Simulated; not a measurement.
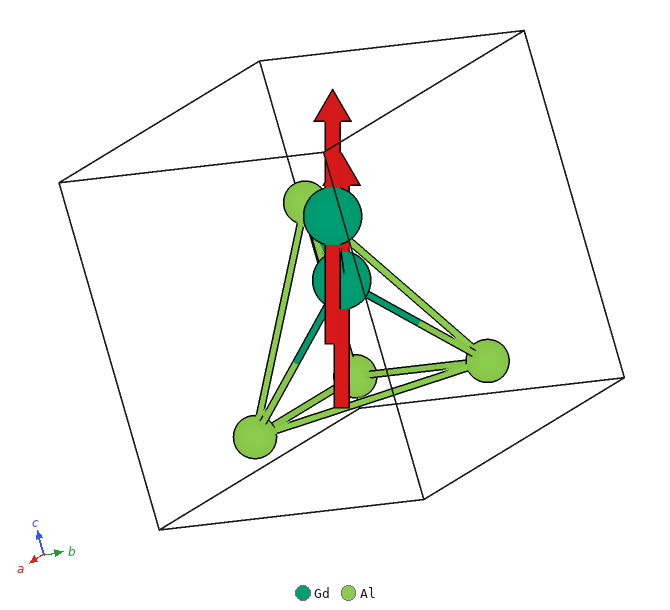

Structure drawing (ball-and-stick), viewed slightly off an axis. The box is the simulation cell; atoms on or close to its faces, edges and corners are drawn wherever they repeat. Arrows are the site magnetic moments above 0.25 μB; longer means larger, and red and blue are up and down (without spin-orbit coupling the axis itself is arbitrary).

This is the state reached for GdAl$_{2}$. The calculation used an electronic-structure code, DFT PBE, scalar-relativistic, plane waves, PAW, with plane-wave cutoff 420 eV, 8×8×8 k-mesh, Gaussian smearing of 0.1 eV, collinear spins.

Question: What do the arrows say about the order?

Answer: Ferromagnetic (within this cell). Site moments: 2 Gd +7.2 μB. The net spin moment of the whole cell is 14.8 μB, including what lies between the atoms and on sites without an arrow.

It goes back to a structure listed in the Materials Project. The picture shows the end point of a geometry optimisation with DFT PBE, scalar-relativistic, plane waves, PAW.

Time and hardware: the PBE cell relaxation behind this (6 atoms in its input) needed 95 s (wall time) on one thread of Intel Xeon Platinum 8259CL (Skylake/Cascade Lake), with a peak memory of 0.68 GiB. The host was shared, so the time is rough. The program was a development build.
